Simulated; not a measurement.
Geometry relaxation of W4O12F (charge −1) (part 4 of 4)

W4O12F (defect cell, 17 atoms in the cell, total charge −1); DFT PBE, scalar-relativistic, plane waves, PAW, no spin polarisation; cutoff 420 eV, 3×3×3 k-mesh, Gaussian smearing of 0.02 eV. The structure derives from a Materials Project entry. It belongs to a series of runs on one base structure; here: F interstitial, charge -1, atoms relaxed.

Geometry of the input (Å; fractional positions):
```
-3.8261  3.8261  3.8261
3.8261  -3.8261  3.8261
3.8261  3.8261  -3.8261
W  -0.0000  0.5000  0.5000
W  0.5000  0.0000  0.5000
W  0.5000  0.5000  0.0000
W  0.0000  0.0000  0.0000
O  0.2500  0.7500  0.5000
O  0.7500  0.2500  0.5000
O  0.7500  0.7500  0.0000
O  0.2500  0.2500  0.0000
O  0.2500  0.5000  0.7500
O  0.7500  0.0000  0.7500
O  0.7500  0.5000  0.2500
O  0.2500  0.0000  0.2500
O  -0.0000  0.7500  0.7500
O  0.5000  0.2500  0.7500
O  0.5000  0.7500  0.2500
O  -0.0000  0.2500  0.2500
F  0.5106  0.4776  0.5094
```

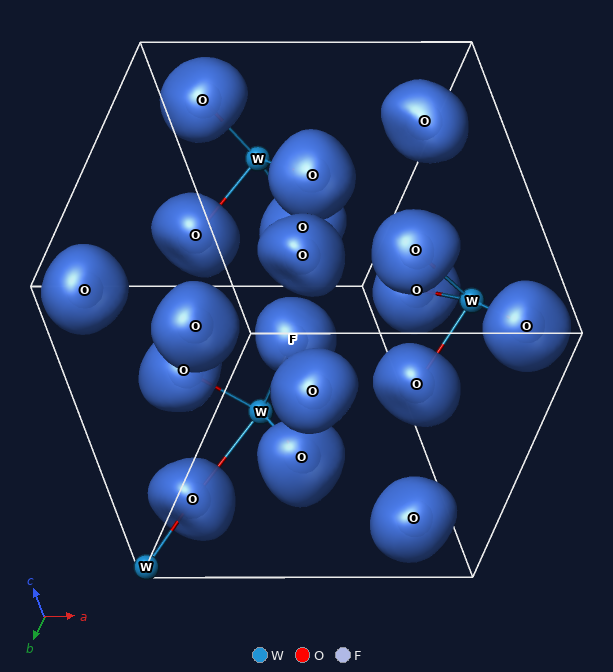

Isosurface of the ELF at 0.7 (blue), seen at an oblique angle. Core shells and regions of very low density are left out. Sticks mark near contacts. The outline is the calculation cell. Along the contacts the grid gives the following. W–O (1.78 Å): the ELF peaks at about 0.75 in the valence shell of O, 0.5 Å from its nucleus, and drops to about 0.30 between the two atoms. W–F (1.97 Å): the ELF peaks at about 0.75 in the valence shell of F, 0.6 Å from its nucleus, and drops to about 0.25 between the two atoms.

Cost: the PBE relaxation behind this (17 atoms in its input) took 6.1 min of wall time on 4 threads of Intel Xeon at 2.5 GHz (Skylake/Cascade Lake), with a peak memory of 0.86 GiB. Launch command: `dft run input.yaml --threads 4 --pin off --max-ram 10240MiB --backend cpu --events-out ev --progress --plain --runs-dir out`. The host was shared, so the time is rough. The program was a development build.
